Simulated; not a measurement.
# CoO (I4/mmm): convergence with wavefunction cutoff

Aim: find how far wavefunction cutoff must go before the results for CoO settle, at PBE. This setting moves, with any that are tied to it; all else stays.

All numbers are computed with an electronic-structure code; they aren't measurements. Logs are shortened: lines on timing, memory, paths and dates and some standing lists are left out, and cuts for length are marked.

**1. The structure**

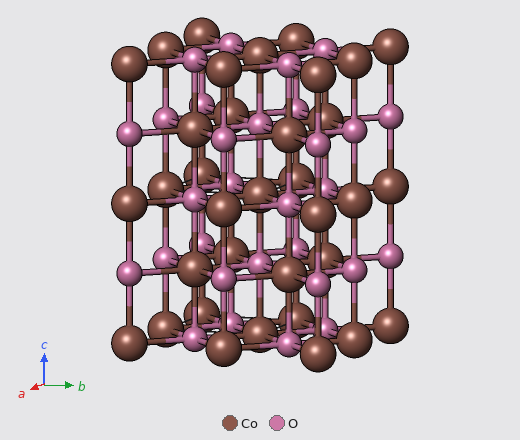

The structure, seen slightly off an axis (cobalt brown, oxygen pink).

**2. With wavefunction cutoff 400 eV**

Input file input.yaml:

```yaml
crystal:
  lattice:
    - [-1.50800044, 1.50800044, 2.10725036]
    - [1.50800044, -1.50800044, 2.10725036]
    - [1.50800044, 1.50800044, -2.10725036]
  atoms:
    - { symbol: Co, position: [0.0, 0.0, 0.0], spin: 2.0 }
    - { symbol: O, position: [0.5, 0.5, 0.0] }
hamiltonian:
  xc: pbe
  pseudopotentials: { kind: nc, accuracy: standard }
magnetization:
  spin_polarized: true
kpoints:
  mp_grid: { grid: [10, 10, 10] }
scf:
  occupations: { method: gaussian, width: 0.1 }
output:
  forces: true
  stress: true
  eigenvalues: true
basis:
  ecutwfc: "400 eV"
```

Potentials or basis: PseudoDojo standard (PBE files).

Started as:

```console
$ dft run input.yaml --threads 2 --pin off --max-ram 5632MiB --backend cpu --events-out ev --progress --plain --runs-dir out
```

Log:

```text
Warning: basis.ecutwfc = 400 eV is below the records' recommended 1306.14654 eV, and the density's cutoff is lower with it unless basis.ecutrho_ratio is high enough to keep the records' density cutoff: compare with a run at a higher cutoff
Warning: RAYON_NUM_THREADS=2 ignored (pool sized by the plan → 2); use --threads N
Engine: dft, aarch64-unknown-linux-gnu
Pseudopotentials: kind: nc
Pseudopotential: Co, nc, valence charge 17, recommended cutoff 1306.14654 eV (normal), Co.nc.paw (PseudoDojo's, or run here from an input of PseudoDojo's; its table is named by hamiltonian.pseudopotentials.accuracy)
Pseudopotential: O, nc, valence charge 6, recommended cutoff 1142.878222 eV (normal), O.nc.paw (PseudoDojo's, or run here from an input of PseudoDojo's; its table is named by hamiltonian.pseudopotentials.accuracy)
Functional definition: PBE
  parameter kappa = 0.804
  parameter beta = 0.06672455060314922
  exchange = pbe_x(kappa = kappa, mu = beta*pi^2/3)
  correlation = pbe_c(beta = beta)
Crystal: 2 atoms, lattice volume = 19.168 Å³
Basis set: ecut = 400 eV, 331 PW (Γ), exchange–correlation on 40×40×40 points (8 copies of the dense FFT grid, shifted against one another)
Bands: 17, of which v1, the nominal top of the filled ones, is band 12 counted from 1 (11 counted from 0)
Symmetry: 16 space group operations
Space group: I4/mmm (ITA 139), of the structure as read, at distance tolerance 2.7e-5 Å
Magnetic group: BNS 139.531 (UNI 1191), of the structure as read, at distance tolerance 2.7e-5 Å
k-points: 102 of 1000
Non-local potential: Co, projectors of the file, l = 0: 2, l = 1: 2, l = 2: 2
Non-local potential: O, projectors of the file, l = 0: 2, l = 1: 2, l = 2: 1
Initial density: superposition of atomic densities (chi_scale 0.1, normalization cell, long waves kept (reshape's long-wave potential 0.00 eV rms))
Starting moments: Σ|m| = 2 μB on 1 of 2 sites
Initial wavefunctions: pseudopotential atomic-orbital guess
Functional: x = pbe(κ = 0.804, μ = 0.2195149727645171), c = pbe(β = 0.06672455060314922)
SCF iter   1: F=—  HF=-4495.345005 eV  |F-HF|=—  |Δ(HF+E_count)|=         —  Δρ=5.92e-1 (↑5.92e-1 ↓3.43e-1)  dr2=6.70e1  dr2_m=2.92e0  M=1.763 μB ∫|m|=1.765 μB  β_m=0.30  ethr=3.10e-3  ⟨swp⟩=5.7  Hψ=18537  notcnv=0
preconditioner: auto → none  [metal: Δε(μ)=0.010 eV  Ē_g=13.484 eV  σ=0.100 eV  W_gap=0.06  n_scr=8 (ndim 8)  ℏωp=32.8 eV  f_vac=0.000  D(μ)=2.52/eV (n_scr^D=26)  sad-step TF]
SCF iter   2: F=—  HF=-4478.045835 eV  |F-HF|=—  |Δ(HF+E_count)|=    1.73e1  Δρ=3.95e-1 (↑3.95e-1 ↓2.31e-1)  dr2=2.09e1  dr2_m=1.67e0  M=1.344 μB ∫|m|=1.354 μB  β_m=0.30  ethr=3.10e-3  ⟨swp⟩=3.0  Hψ=9270  notcnv=0  defer=162
spin-set hold released at iteration 2 (site moments show no strong build): the magnetisation degrees of freedom join the quasi-Newton model from the next iteration; the mixer history was kept
SCF iter   3: F=—  HF=-4468.905937 eV  |F-HF|=—  |Δ(HF+E_count)|=    9.14e0  Δρ=1.66e-1 (↑1.66e-1 ↓7.30e-2)  dr2=2.99e0  dr2_m=6.49e-1  M=1.516 μB ∫|m|=1.520 μB  β_m=0.30  ethr=3.10e-3  ⟨swp⟩=3.1  Hψ=8678  notcnv=0  defer=163
SCF iter   4: F=—  HF=-4467.962965 eV  |F-HF|=—  |Δ(HF+E_count)|=   9.43e-1  Δρ=6.28e-2 (↑6.28e-2 ↓4.91e-2)  dr2=2.02e-1  dr2_m=2.39e-1  M=1.315 μB ∫|m|=1.319 μB  β_m=0.47  ethr=3.10e-3  ⟨swp⟩=2.2  Hψ=7823  notcnv=0  defer=175
SCF iter   5: F=—  HF=-4467.961687 eV  |F-HF|=—  |Δ(HF+E_count)|=   1.28e-3  Δρ=2.24e-2 (↑7.61e-3 ↓2.24e-2)  dr2=3.88e-2  dr2_m=2.97e-2  M=1.213 μB ∫|m|=1.218 μB  β_m=0.63  ethr=8.78e-4  ⟨swp⟩=2.0  Hψ=8351  notcnv=0  defer=168
SCF iter   6: F=—  HF=-4467.962492 eV  |F-HF|=—  |Δ(HF+E_count)|=   8.05e-4  Δρ=4.87e-3 (↑4.87e-3 ↓4.37e-3)  dr2=3.41e-3  dr2_m=1.85e-3  M=1.189 μB ∫|m|=1.194 μB  β_m=0.82  ethr=1.69e-4  ⟨swp⟩=2.2  Hψ=4968  notcnv=0  defer=168
SCF iter   7: F=—  HF=-4467.963417 eV  |F-HF|=—  |Δ(HF+E_count)|=   9.25e-4  Δρ=2.06e-3 (↑2.00e-3 ↓2.06e-3)  dr2=1.14e-3  dr2_m=3.07e-4  M=1.144 μB ∫|m|=1.149 μB  β_m=0.77  ethr=1.48e-5  ⟨swp⟩=2.1  Hψ=6108  notcnv=0  defer=167
SCF iter   8: F=—  HF=-4467.963273 eV  |F-HF|=—  |Δ(HF+E_count)|=   1.44e-4  Δρ=1.02e-3 (↑9.12e-4 ↓1.02e-3)  dr2=1.76e-4  dr2_m=1.17e-4  M=1.137 μB ∫|m|=1.142 μB  β_m=0.85  ethr=4.94e-6  ⟨swp⟩=1.0  Hψ=3792  notcnv=0  defer=167
SCF iter   9: F=—  HF=-4467.963293 eV  |F-HF|=—  |Δ(HF+E_count)|=   2.02e-5  Δρ=6.61e-4 (↑6.61e-4 ↓3.87e-4)  dr2=1.27e-5  dr2_m=4.71e-5  M=1.132 μB ∫|m|=1.137 μB  β_m=0.92  ethr=7.64e-7  ⟨swp⟩=2.2  Hψ=4163  notcnv=0  defer=167
SCF iter  10: F=—  HF=-4467.963648 eV  |F-HF|=—  |Δ(HF+E_count)|=   3.55e-4  Δρ=2.65e-4 (↑9.51e-5 ↓2.65e-4)  dr2=9.10e-6  dr2_m=3.98e-6  M=1.115 μB ∫|m|=1.119 μB  β_m=0.96  ethr=5.52e-8  ⟨swp⟩=2.1  Hψ=5725  notcnv=0  defer=167
SCF iter  11: F=—  HF=-4467.963650 eV  |F-HF|=—  |Δ(HF+E_count)|=   1.79e-6  Δρ=6.25e-5 (↑2.81e-5 ↓6.25e-5)  dr2=2.89e-7  dr2_m=3.32e-7  M=1.114 μB ∫|m|=1.119 μB  β_m=0.98  ethr=3.96e-8  ⟨swp⟩=2.2  Hψ=4547  notcnv=0  defer=167
SCF iter  12: F=—  HF=-4467.963650 eV  |F-HF|=—  |Δ(HF+E_count)|=   3.04e-7  Δρ=9.08e-6 (↑3.83e-6 ↓9.08e-6)  dr2=3.00e-9  dr2_m=5.91e-9  M=1.113 μB ∫|m|=1.118 μB  β_m=0.99  ethr=4.35e-10  ⟨swp⟩=8.0  Hψ=17407  notcnv=0
SCF iter  13: F=-4467.963650 eV  HF=-4467.963650 eV  |F-HF|=1.26e-10  |Δ(HF+E_count)|=   4.97e-9  Δρ=1.59e-6 (↑1.59e-6 ↓1.37e-6)  dr2=3.20e-10  dr2_m=2.57e-10  M=1.113 μB ∫|m|=1.118 μB  ethr=1.30e-11  ⟨swp⟩=3.0  Hψ=8954  notcnv=0
SCF 1 converged in 13 iterations: F = -4467.963650 eV  dr2 = 3.20e-10
SCF converged after 13 iterations
Magnetization: 1.1132 μB (12.0566 up, 10.9434 down)
Absolute magnetization: 1.1176 μB (∫|ρ↑−ρ↓|)
Spin contamination: 0.0167 ħ² per cell (⟨S²⟩ above its minimum at these occupations)
Per-site moments (μB) at R_I (Å): [(0.9370259164203679, 0.8692407735000001), (0.057086555994966155, 0.8692407735000001)]
Free energy (F): -4467.963650 eV
Harris-Foulkes:  -4467.963650 eV  (|F-HF|=1.26e-10)
Internal energy: -4467.954715 eV  (E = F + TS)
E sigma→0 (E₀):  -4467.959182 eV
Entropy (-TS):   -0.008936 eV (-4.468 meV/atom)
Fermi energy:    15.876222 eV
--- Per-component energies (eV) ---
  E_band       = -393.133689
  E_kinetic    = 1796.536916
  E_local      = -3174.043123  (includes V_loc(G=0)·N_el)
  E_nonlocal   = -353.505001
  E_hartree    = 991.125321
  E_xc         = -826.079242
  E_vxc        = -644.372254  (∫ρ·V_xc dr)
  E_ewald      = -2901.989586
  E_smearing   = -0.008936  (= −TS)
  E_closure    = -0.000000  (closes the sum)
  Σ components = -4467.963650   (vs F -4467.963650, Δ=0.00e0)
--- Forces (eV/Å), atoms counted from 1 ---
  atom   1  Co     0.00000000     0.00000000    -0.00000000
  atom   2  O      0.00000000     0.00000000    -0.00000000
  max |Σ_I F_I| component: 6.71e-30 eV/Å
--- Stress (GPa, compression-positive) ---
      -56.381370       0.000000      -0.000000
        0.000000     -56.381370       0.000000
       -0.000000       0.000000     -50.203906
  P = ⅓ Tr σ = -54.3222 GPa (-543.222 kbar)
--- Band table (eV; the first three rows and the last of 204) ---
  k-point 0 ↑: bands = ["-103.9484", "-55.0806", "-54.7673", "-54.7673", "-6.9781", "11.8501", "11.9569", "11.9569", "13.9357", "13.9711", "13.9711", "14.1388", "14.2535", "14.3636", "32.3127", "36.6325", "36.6325"]
  k-point 1 ↑: bands = ["-103.9505", "-55.5158", "-55.3185", "-54.9971", "-6.8625", "10.2989", "11.4707", "11.5971", "13.5062", "13.7906", "14.0537", "14.0990", "14.3378", "15.8797", "31.7972", "33.3822", "34.1852"]
  k-point 2 ↑: bands = ["-103.9531", "-55.9374", "-55.6497", "-55.3357", "-6.5635", "8.4678", "10.7840", "10.9187", "13.1302", "13.8735", "14.1840", "14.4333", "14.4711", "18.7725", "28.7907", "31.0487", "32.1160"]
  k-point 101 ↓: bands = ["-103.2994", "-55.5341", "-53.7806", "-53.7806", "-5.7559", "7.9164", "10.7119", "10.7119", "13.6853", "15.4823", "15.4823", "16.3096", "16.6343", "19.2161", "25.6936", "31.1731", "31.8821"]
```

Wall time 1.9 s (2 threads of Arm Neoverse V2, shared host); peak memory 0.26 GiB.

What came out:

* Free energy: -4467.9637 eV
* Pressure: -54.3 GPa
* Band gap on the k mesh: none (metal or under the smearing width)
* Net moment: 1.11 μB per cell
* Absolute moment: 1.12 μB per cell
* Site moments: Co +0.94; O +0.06 μB

**3. With wavefunction cutoff 500 eV**

input.yaml, as its differences from that of step 2:

```diff
@@ -22,2 +22,2 @@
 basis:
-  ecutwfc: "400 eV"
+  ecutwfc: "500 eV"
```

Potentials or basis: PseudoDojo standard (PBE files).

Started as:

```console
$ dft run input.yaml --threads 2 --pin off --max-ram 5632MiB --backend cpu --events-out ev --progress --plain --runs-dir out
```

Wall time 2.4 s (2 threads of Arm Neoverse V2, shared host); peak memory 0.28 GiB.

Results:

```
Free energy            : -4542.2037 eV
Pressure               : 1.2 GPa
Band gap on the k mesh : none (metal or under the smearing width)
Net moment             : 2.99 μB per cell
Absolute moment        : 3.00 μB per cell
Site moments           : Co +2.45; O +0.34 μB
```

**4. With wavefunction cutoff 600 eV**

input.yaml, as its differences from that of step 3:

```diff
@@ -22,2 +22,2 @@
 basis:
-  ecutwfc: "500 eV"
+  ecutwfc: "600 eV"
```

Started as:

```console
$ dft run input.yaml --threads 2 --pin off --max-ram 5632MiB --backend cpu --events-out ev --progress --plain --runs-dir out
```

Wall time 3.4 s (2 threads of Arm Neoverse V2, shared host); peak memory 0.3 GiB.

Results:

| Quantity | Value |
| --- | --- |
| Free energy | -4581.8531 eV |
| Pressure | -7.5 GPa |
| Band gap on the k mesh | none (metal or under the smearing width) |
| Net moment | 2.02 μB per cell |
| Absolute moment | 2.03 μB per cell |
| Site moments | Co +1.76; O +0.13 μB |

**5. With wavefunction cutoff 700 eV**

input.yaml, as its differences from that of step 4:

```diff
@@ -22,2 +22,2 @@
 basis:
-  ecutwfc: "600 eV"
+  ecutwfc: "700 eV"
```

Started as:

```console
$ dft run input.yaml --threads 2 --pin off --max-ram 5632MiB --backend cpu --events-out ev --progress --plain --runs-dir out
```

Run time: 4.5 s. Hardware: 2 threads of Arm Neoverse V2, shared host; peak memory 0.34 GiB.

What came out:

| Item | Value |
| --- | --- |
| Free energy | -4600.9235 eV |
| Pressure | -0.4 GPa |
| Band gap on the k mesh | none (metal or under the smearing width) |
| Net moment | 2.95 μB per cell |
| Absolute moment | 2.97 μB per cell |
| Site moments | Co +2.48; O +0.34 μB |

**6. With wavefunction cutoff 850 eV**

input.yaml, as its differences from that of step 5:

```diff
@@ -22,2 +22,2 @@
 basis:
-  ecutwfc: "700 eV"
+  ecutwfc: "850 eV"
```

Potentials or basis: PseudoDojo standard (PBE files).

Started as:

```console
$ dft run input.yaml --threads 2 --pin off --max-ram 5632MiB --backend cpu --events-out ev --progress --plain --runs-dir out
```

It took 5.7 s on 2 threads of Arm Neoverse V2, shared host; peak memory 0.36 GiB.

Results (log left out):

* Free energy: -4610.9767 eV
* Pressure: -0.7 GPa
* Band gap on the k mesh: none (metal or under the smearing width)
* Net moment: 2.98 μB per cell
* Absolute moment: 3.00 μB per cell
* Site moments: Co +2.51; O +0.35 μB

**7. With wavefunction cutoff 1000 eV**

input.yaml, as its differences from that of step 6:

```diff
@@ -22,2 +22,2 @@
 basis:
-  ecutwfc: "850 eV"
+  ecutwfc: "1000 eV"
```

Started as:

```console
$ dft run input.yaml --threads 2 --pin off --max-ram 5632MiB --backend cpu --events-out ev --progress --plain --runs-dir out
```

Run time: 8.2 s. Hardware: 2 threads of Arm Neoverse V2, shared host; peak memory 0.4 GiB.

It converged, with:

| Item | Value |
| --- | --- |
| Free energy | -4612.9835 eV |
| Pressure | -0.1 GPa |
| Band gap on the k mesh | none (metal or under the smearing width) |
| Net moment | 2.98 μB per cell |
| Absolute moment | 3.01 μB per cell |
| Site moments | Co +2.52; O +0.35 μB |

**8. With wavefunction cutoff 1200 eV**

input.yaml, as its differences from that of step 7:

```diff
@@ -22,2 +22,2 @@
 basis:
-  ecutwfc: "1000 eV"
+  ecutwfc: "1200 eV"
```

Started as:

```console
$ dft run input.yaml --threads 2 --pin off --max-ram 5632MiB --backend cpu --events-out ev --progress --plain --runs-dir out
```

Wall time 9.5 s (2 threads of Arm Neoverse V2, shared host); peak memory 0.45 GiB.

Results (log left out):

- Free energy: -4613.2326 eV
- Pressure: -0.1 GPa
- Band gap on the k mesh: none (metal or under the smearing width)
- Net moment: 2.98 μB per cell
- Absolute moment: 3.01 μB per cell
- Site moments: Co +2.52; O +0.35 μB

**9. With wavefunction cutoff 1400 eV**

input.yaml, as its differences from that of step 8:

```diff
@@ -22,2 +22,2 @@
 basis:
-  ecutwfc: "1200 eV"
+  ecutwfc: "1400 eV"
```

Potentials or basis: PseudoDojo standard (PBE files).

Started as:

```console
$ dft run input.yaml --threads 2 --pin off --max-ram 5632MiB --backend cpu --events-out ev --progress --plain --runs-dir out
```

Run time: 11 s. Hardware: 2 threads of Arm Neoverse V2, shared host; peak memory 0.5 GiB.

It converged, with:

* Free energy: -4613.2371 eV
* Pressure: -0.1 GPa
* Band gap on the k mesh: none (metal or under the smearing width)
* Net moment: 2.98 μB per cell
* Absolute moment: 3.01 μB per cell
* Site moments: Co +2.52; O +0.35 μB

**10. With wavefunction cutoff 1700 eV**

input.yaml, as its differences from that of step 9:

```diff
@@ -22,2 +22,2 @@
 basis:
-  ecutwfc: "1400 eV"
+  ecutwfc: "1700 eV"
```

Started as:

```console
$ dft run input.yaml --threads 2 --pin off --max-ram 5632MiB --backend cpu --events-out ev --progress --plain --runs-dir out
```

Wall time 13 s (2 threads of Arm Neoverse V2, shared host); peak memory 0.61 GiB.

Results (log left out):

- Free energy: -4613.2381 eV
- Pressure: -0.1 GPa
- Band gap on the k mesh: none (metal or under the smearing width)
- Net moment: 2.98 μB per cell
- Absolute moment: 3.01 μB per cell
- Site moments: Co +2.52; O +0.35 μB

**11. The series at a glance**

| wavefunction cutoff | energy less the tightest run, at zero smearing (meV/atom) | pressure (GPa) | absolute moment (μB) | SCF cycles | CPU time (s) | peak memory (GiB) |
| --- | --- | --- | --- | --- | --- | --- |
| 400 eV | 72634.69 | -54.32 | 1.12 | 13 | 3.6 | 0.26 |
| 500 eV | 35515.31 | 1.19 | 3.00 | 11 | 4.4 | 0.28 |
| 600 eV | 15694.01 | -7.52 | 2.03 | 17 | 6.5 | 0.3 |
| 700 eV | 6156.71 | -0.35 | 2.97 | 13 | 8.4 | 0.34 |
| 850 eV | 1130.94 | -0.74 | 3.00 | 16 | 11 | 0.36 |
| 1000 eV | 127.25 | -0.15 | 3.01 | 15 | 16 | 0.4 |
| 1200 eV | 2.72 | -0.10 | 3.01 | 15 | 18 | 0.45 |
| 1400 eV | 0.49 | -0.09 | 3.01 | 15 | 22 | 0.5 |
| 1700 eV | 0.00 | -0.10 | 3.01 | 15 | 24 | 0.61 |

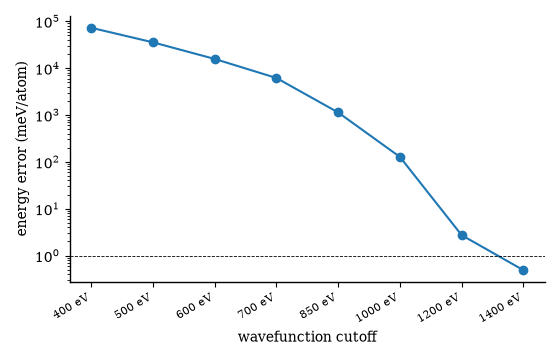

Size of the energy error against the tightest run, which is left out; errors under 0.01 meV/atom are drawn at 0.01, and the dashed line marks 1 meV/atom.

Against the tightest run, the energy stays within 1 meV/atom from 1400 eV on; the pressure stays within 0.1 GPa from 1000 eV on; the absolute moment stays within 0.02 μB from 850 eV on. The tightest run that finished is the yardstick and may itself not be fully converged.

Caveats: a cell with one magnetic atom can't hold antiferromagnetic order, which such compounds often take; semilocal functionals often make such compounds metallic where correlation or magnetic order opens a gap, which also shifts bond lengths.
